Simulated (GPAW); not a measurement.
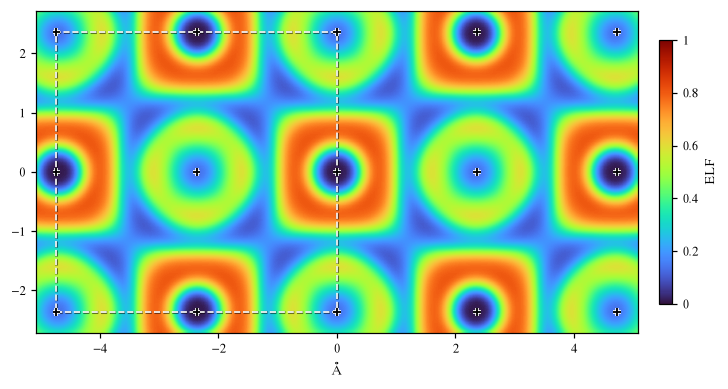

The ELF on a plane through atoms (crosses mark nuclei in the plane).

Computed with Kohn-Sham DFT of a periodic cell, PBEsol, PAW data sets made by gpaw-setup for the functional in GPAW.

Candidates:
A. InAs, a = 6.04 Å, b = 6.04 Å, c = 6.04 Å, α = 90.00°, β = 90.00°, γ = 90.00°. Space group F-43m.
B. ZrC, a = 4.73 Å, b = 4.73 Å, c = 4.73 Å, α = 90.00°, β = 90.00°, γ = 90.00°. Space group Fm-3m; computed pressure about −9 GPa in this cell.
C. MoS2, a = 3.18 Å, b = 3.18 Å, c = 17.33 Å, α = 90.00°, β = 90.00°, γ = 120.00°. Space group P-6m2; a cell that goes back to a database of computed crystals (as listed there, or changed since), not necessarily the ambient phase.

> Which candidate gave the map?

Candidate B: ZrC on the (010) plane of the conventional cell, which holds Zr and C. Zr–C (2.37 Å): the ELF peaks at about 0.80 in the valence shell of C, 0.7 Å from its nucleus, and drops to about 0.25 between the two atoms; no shared electron pair shows on this line.

Timing: 3 timed runs behind this (PBEsol single point; inputs of 2 to 3 atoms) took 20 to 82 s of wall time each, on one thread of Arm Neoverse V1 or Arm Neoverse V2. The hosts were shared, so the times are rough.
